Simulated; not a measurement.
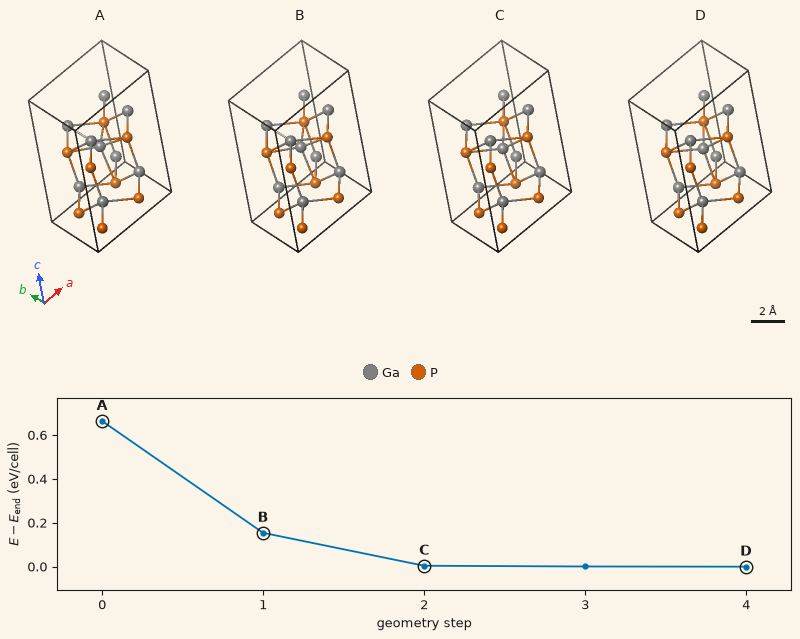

Frames of a relaxation of a defect cell of composition Ga$_{9}$P$_{8}$, marked on the history of the run. Style: ball-and-stick. Shown: the cell of the calculation, reduced to other axes (origin shifted), slightly off an axis. Lengths and directions refer to the drawn axes.

Case: Ga interstitial, charge +0, atoms relaxed. The atoms of the start lie slightly off their symmetric places, so part of the fall in energy undoes that.

Computed with DFT PBE, scalar-relativistic, plane waves, PAW. (plane-wave cutoff 420 eV; k-point mesh 2 × 2 × 2; occupations gaussian; smearing width 0.02 eV; collinear spin; atoms relaxed in a fixed cell; force threshold 0.02 eV/Å; at most 60 steps)

Q: What happens along the run?

A: A Ga atom moves most: 0.25 Å along [3 −1 −3]. By element the largest moves are Ga 0.25 Å, P 0.08 Å. The lattice vectors keep their values. Among the contacts that change: Ga–Ga 2.516 → 2.823 Å, Ga–P 2.193 → 2.448 Å, Ga–P 2.600 → 2.449 Å, Ga–P 2.319 → 2.450 Å. Among the angles between lasting bonds that change: P–Ga–P 119.2° → 109.6°, P–Ga–P 100.5° → 109.4°, Ga–P–Ga 174.0° → 179.9°. Over 4 geometry steps the energy falls by 0.664 eV per cell of the calculation. Largest force component: 2.1 eV/Å at the start, 0.0074 eV/Å at the end. The program noted that the starting moments weren't kept. The run may lie on a higher electronic state than the lowest, so the end point isn't shown to be the ground-state structure. From step 0 to 1: Ga atoms move most (0.07 Å), energy −0.510 eV per cell of the calculation. From step 1 to 2: a Ga atom moves most (0.16 Å), energy −0.150 eV per cell of the calculation. From step 2 to 4: a Ga atom moves most (0.03 Å), energy −4.2 meV per cell of the calculation.

```json
{"step": "0", "E − E(0), meV/atom": "0.00", "largest force component, eV/Å": "2.0800"}
{"step": "1", "E − E(0), meV/atom": "-29.98", "largest force component, eV/Å": "1.0923"}
{"step": "2", "E − E(0), meV/atom": "-38.81", "largest force component, eV/Å": "0.0790"}
{"step": "3", "E − E(0), meV/atom": "-39.01", "largest force component, eV/Å": "0.0469"}
{"step": "4", "E − E(0), meV/atom": "-39.06", "largest force component, eV/Å": "0.0074"}
```

Limits of the set-up: the k-point mesh is coarse for a cell with partly filled bands; the periodic images lie only 7.8 Å apart, so the values are limited by the cell's size.

A run of the PBE relaxation behind this (17 atoms in its input) needed 1.8 min of wall time on 4 threads of Arm Neoverse V2, with a peak memory of 1.3 GiB. Launch command: `dft run input.yaml --threads 4 --pin off --max-ram 8192MiB --backend cpu --events-out ev --progress --plain --runs-dir out`. The host was shared with other jobs. The program was a development build.
